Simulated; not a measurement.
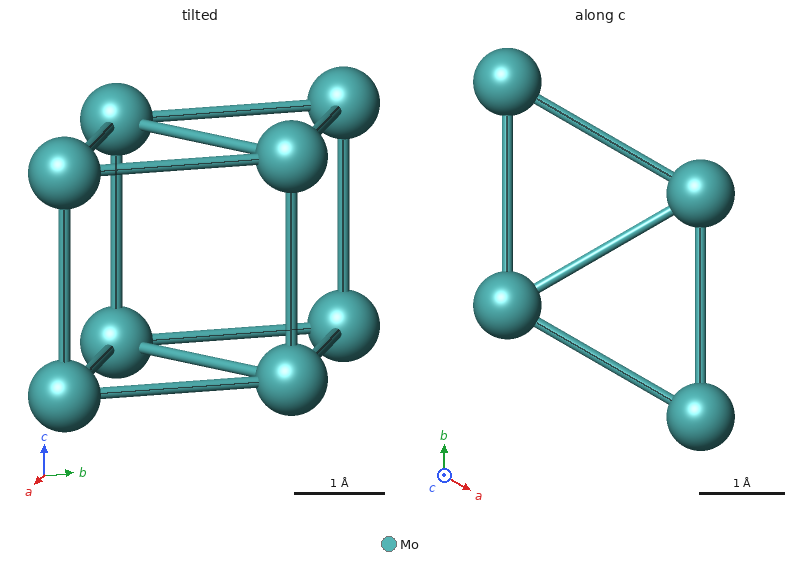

Ball-and-stick drawing of the structure, looking slightly off an axis and along the c axis. Thin lines show the conventional unit cell, with boundary atoms drawn in all their periodic places.

Mo, space group P6/mmm (No. 191), a = 2.65 Å, b = 2.65 Å, c = 2.56 Å, α = 90.00°, β = 90.00°, γ = 120.00°.

Computational set-up: unnamed code, DFT r2SCAN, scalar-relativistic, plane waves, PAW, a cutoff energy of 500 eV, k-point mesh 18×18×18, Gaussian smearing of 0.15 eV, no spin polarisation.

> What is the band gap, if any?

No gap: in this calculation bands cross the Fermi level.

> Give the pressure and its sign.

The computed pressure is 16.3 GPa (compressed: it would expand). The stress isn't hydrostatic: its largest component is 23.0 GPa in size.

The model was built from a structure listed in the Materials Project. The cell was then strained or its atoms displaced on purpose. It went into a calculation with the program.

At this level of theory the run's own cell isn't at rest (compressed, at 16 GPa), so its distances can differ from those at equilibrium, the more so the softer the solid.

Time and hardware: the r2SCAN single point behind this took 16 s (wall time) on one thread of Intel Xeon at 2.5 GHz (Skylake/Cascade Lake), with a peak memory of 0.41 GiB. Command: `dft run input.yaml --threads 1 --pin off --max-ram 2560MiB --backend cpu --events-out ev --progress --plain --runs-dir out`. The host was shared, so the time is rough. The program was a development build.
